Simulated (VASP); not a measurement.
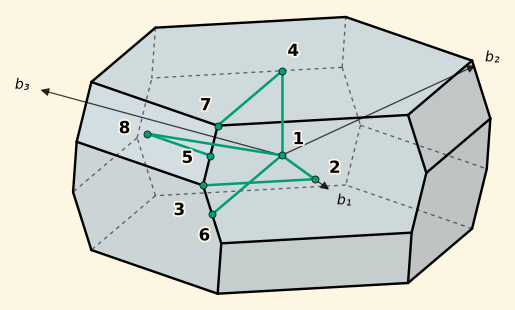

The first Brillouin zone of a rhombohedral lattice (hR; extended symbol hR1) is drawn with its special points numbered. Crystal: NaCrO₂, the end point of a relaxation with VASP Kohn-Sham DFT of a periodic cell, PBE, VASP PAW PBE potentials, minimal in VASP. Geometry calculated from the standardised cell; symmetry tolerance 0.002 Å.

a = 3.015 Å, b = 3.015 Å, c = 15.799 Å, α = 90.00°, β = 90.00°, γ = 120.00°.

Labels and path follow the convention of Hinuma et al. (2017), as computed by seekpath; the arrows show the directions of the reciprocal primitive vectors b₁, b₂, b₃, in which coordinates are given.

Which special point is each number?

Answer.
```tsv
no.	label	coordinates
1	Γ	(0, 0, 0)
2	L	(1/2, 0, 0)
3	H₀	(1/2, −0.185, 0.185)
4	T	(1/2, 1/2, 1/2)
5	S₂	(0.658, 0, 0.342)
6	S₀	(0.342, −0.342, 0)
7	H₂	(0.815, 0.185, 1/2)
8	F	(1/2, 0, 1/2)
```

Run time: the PBE cell relaxation behind this (4 atoms in its input) took 21 min of wall time on one MPI rank of Intel Xeon Platinum 8559C (Emerald Rapids). Command: `mpirun -np 1 vasp_std > vasp.out`. The host was shared, so the time is rough.
